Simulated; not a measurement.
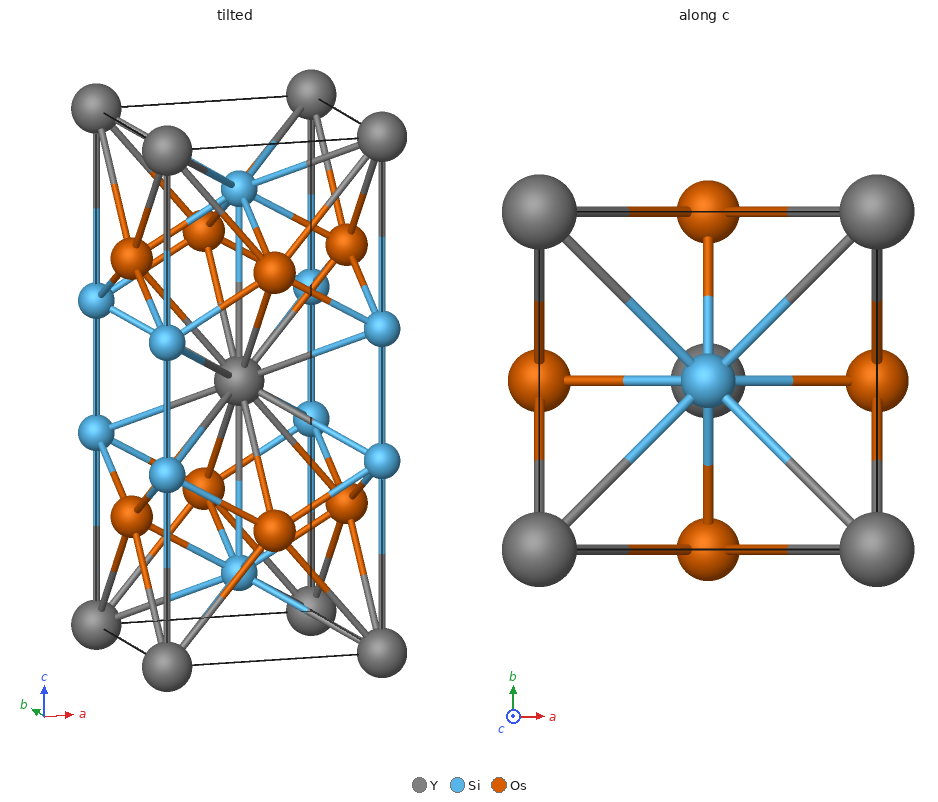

This ball-and-stick model is shown slightly off an axis and along the c axis. The lines enclose the conventional unit cell; boundary atoms appear with their images.

YSi2Os2, ThCr₂Si₂ type, space group I4/mmm (No. 139), a = 4.171 Å, b = 4.171 Å, c = 9.701 Å, α = 90.00°, β = 90.00°, γ = 90.00°. Origin of the cell: a structure as deposited in the Crystallography Open Database. Earlier steps of the study may have refined or changed the cell and positions. It went into a calculation with the program.

This one geometry was computed with an electronic-structure code (DFT, plane waves, PAW) at four levels of theory: PBE with spin-orbit coupling, PBE, r2SCAN and LDA.

**Which level gives the highest pressure at this volume, and what does that say about its equilibrium volume?**

Highest: PBE with spin-orbit coupling (0.0 GPa) and PBE (0.0 GPa), which points to the largest equilibrium volume. Lowest, with the smallest volume: LDA (-8.7 GPa). Levels within 0.5 GPa of each other can't be told apart.

**How does the band gap change with the level of theory?**

All levels give a metal.

**Collect the results in a table.**

| level | cutoff (eV) | k-mesh of the run's cell | gap (eV) | pressure (GPa) |
| --- | --- | --- | --- | --- |
| PBE with spin-orbit coupling | 420 | 12×12×12 | metal | 0.0 |
| PBE | 420 | 12×12×12 | metal | 0.0 |
| r2SCAN | 500 | 12×12×12 | metal | -2.8 |
| LDA | 420 | 12×12×12 | metal | -8.7 |

Gaps are taken on the k-mesh, the band path or extra points of each run.

Wall time of the runs with 5 atoms in the input: LDA single point, 2.3 min; PBE single point, 2.6 min; r2SCAN single point, 4 min; PBE single point with spin-orbit coupling, 5.1 min. They ran on one thread of Arm Neoverse V1. Launch command: `dft run input.yaml --threads 1 --pin off --max-ram 2560MiB --backend cpu --events-out ev --progress --plain --runs-dir out`. Each time covers all that its run computed. The hosts were shared with other jobs. The program was a development build.
